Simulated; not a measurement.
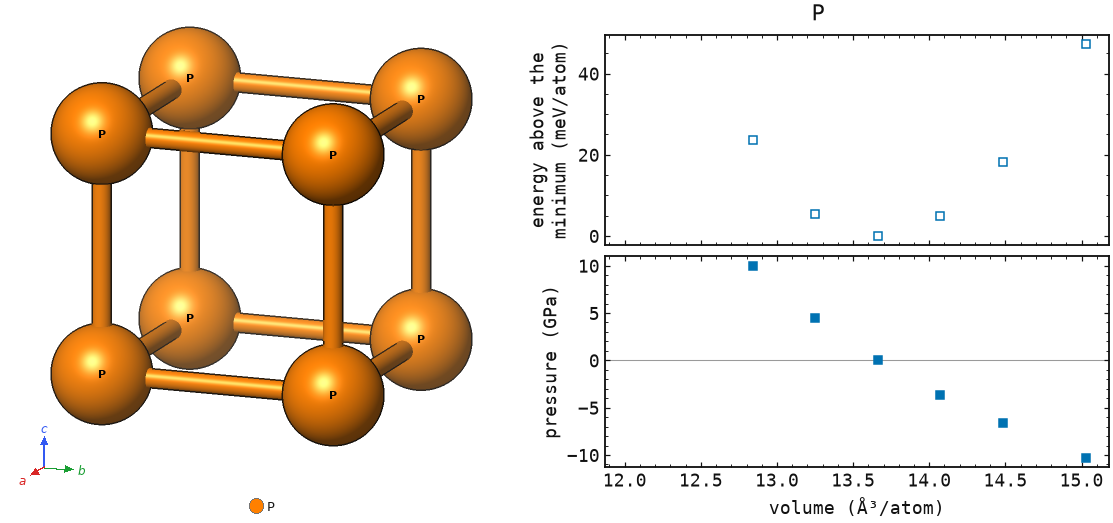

Plotted: energy above the minimum and pressure against volume for P, space group Pm-3m (No. 221). The conventional cell is drawn beside the plot.

Cell as given: a = 2.390 Å, b = 2.390 Å, c = 2.391 Å, α = 90.00°, β = 90.00°, γ = 90.00°; 1 atom.

How it was computed, with an electronic-structure code: third-order Birch-Murnaghan fit to density functional energies at scaled volumes of the given relaxed cell, shape and atoms relaxed at each volume (as far as symmetry leaves them free); energies count from the fitted minimum; plane waves with PAW datasets, Γ-centred k mesh. Level: PBEsol with D3(BJ), no spin polarisation.

```
       setting     value
   wave cutoff    420 eV
        k mesh  18×18×18
   occupations  Gaussian
smearing width    0.1 eV
```

The points at volume 12.022 Å³/atom and 12.432 Å³/atom are left out of the plot. What values does the calculation give there?

```json
{"volume (Å³/atom)": "12.022", "energy above the minimum (meV/atom)": "107.7", "pressure (GPa)": "23.62"}
{"volume (Å³/atom)": "12.432", "energy above the minimum (meV/atom)": "57.0", "pressure (GPa)": "16.21"}
```

Wall times, where recorded: PBEsol+D3(BJ) fixed-volume relaxation (7 runs), 7 to 9.3 s each; PBEsol+D3(BJ) cell relaxation, 14 s. They ran on one thread of Arm Neoverse V2. This isn't a like-for-like benchmark. The hosts were shared with other jobs. The program was a development build.
